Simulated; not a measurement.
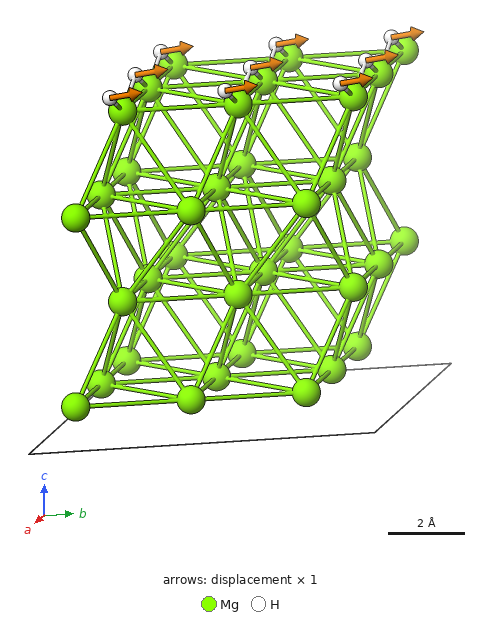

A constrained relaxation of a slab of composition Mg4H (cut from the P6_3/mmc phase). The starting structure is drawn; orange arrows show the displacements, at their true length.

The picture is a ball-and-stick view of the 3 × 3 repeat of the cell, outlined in the plane, without the vacuum, seen slightly off an axis.

Case: H put at a bridge Mg-Mg site. The slab is the (0 0 1) face of Mg with H on it. 2 atoms are held fixed.

Method: DFT PBEsol, scalar-relativistic, plane waves, PAW. (plane-wave cutoff 420 eV; k-point mesh 9 × 9 × 1; occupations gaussian; smearing width 0.1 eV; no spin polarisation; dipole correction; atoms relaxed in a fixed cell; force threshold 0.03 eV/Å; at most 70 steps)

Q: Atoms of which element are displaced furthest, and by how much?

A: Hydrogen: up to 0.91 Å, against 0.04 Å for magnesium.

Q: What did the optimiser do to the structure, and how much energy did it gain?

A: After 7 accepted moves (8 points after the start) the energy has fallen by 0.382 eV per cell of the calculation. The largest force component left free by the constraints goes from 1.1 to 0.0082 eV/Å. 1 step only repeated the SCF at the same geometry. The atom that moves furthest is the H atom (0.91 Å at 78° to the normal (+c side)). By element the largest moves are H 0.91 Å, Mg 0.04 Å. The lattice vectors keep their values. Some distances before and after: H–Mg 2.839 → 2.033 Å, H–Mg 1.725 → 2.026 Å, Mg–Mg 3.118 → 3.150 Å, Mg–Mg 3.183 → 3.155 Å. Among the angles between lasting bonds that change: Mg–H–Mg 135.0° → 103.8°.

Limits of the set-up: the periodic images lie only 3.2 Å apart, so the values are limited by the cell's size.

Run time: the PBEsol relaxation behind this (5 atoms in its input) took 97 s of wall time on one thread (processor not recorded). The program was a development build.
